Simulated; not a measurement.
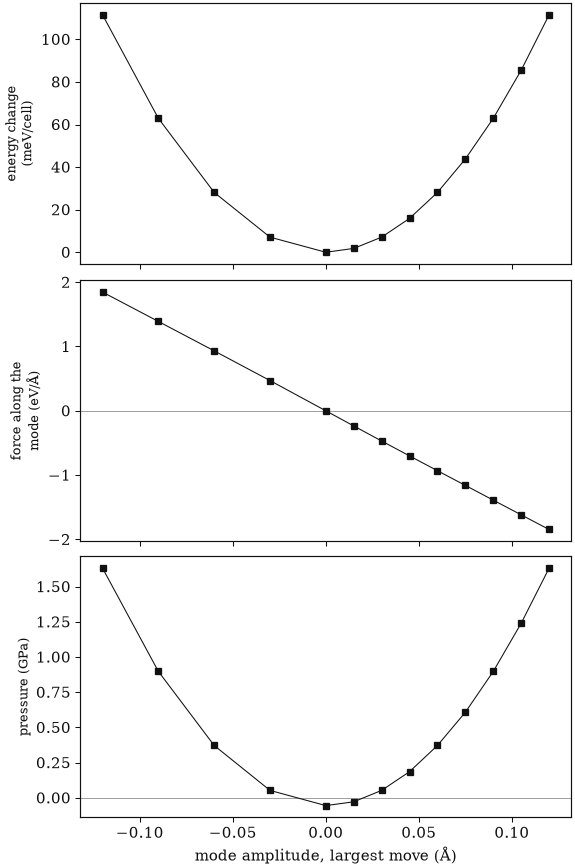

The figure shows the energy change, force along the mode and pressure against mode amplitude for Al, space group Im-3m (No. 229).

Cell as given: a = 3.213 Å, b = 3.213 Å, c = 3.213 Å, α = 90.00°, β = 90.00°, γ = 90.00°; 2 atoms.

Method: a normal mode of the cell frozen into a crystal at growing amplitude, by plane-wave density functional theory with PAW datasets, free energies less that of the undisturbed cell, pressure positive in compression; scalar-relativistic. Level: PBEsol, no spin polarisation.

```
       setting                   value
   wave cutoff                  420 eV
        k mesh                18×18×18
   occupations                Gaussian
smearing width                 0.15 eV
       k shift  (0, 0, 0) (mesh steps)
         start                 relaxed
```

The points at mode amplitude −0.09, −0.03, 0.06 and 0.12 follow from computed ones by symmetry.

Give the values behind the plot as a table.

```tsv
mode amplitude, largest move (Å)	energy change (meV/cell)	force along the mode (eV/Å)	pressure (GPa)
-0.120	111.5	1.85	1.631
-0.090	62.9	1.39	0.898
-0.060	28.1	0.93	0.372
-0.030	7.1	0.47	0.053
0.000	0.0	0.00	-0.055
0.015	1.8	-0.24	-0.028
0.030	7.1	-0.47	0.053
0.045	15.9	-0.70	0.186
0.060	28.1	-0.93	0.372
0.075	43.8	-1.16	0.608
0.090	62.9	-1.39	0.898
0.105	85.5	-1.62	1.240
0.120	111.5	-1.85	1.631
```

Timing: 9 of the runs behind this (PBEsol single point; inputs of 2 atoms) took 1.4 to 3.4 s of wall time each (median 3.3 s), on 2 threads of Arm Neoverse V2. Launch command: `dft run input.yaml --threads 2 --pin off --max-ram 5120MiB --backend cpu --events-out ev --progress --plain --runs-dir out`. The hosts were shared, so the times are rough. The program was a development build.
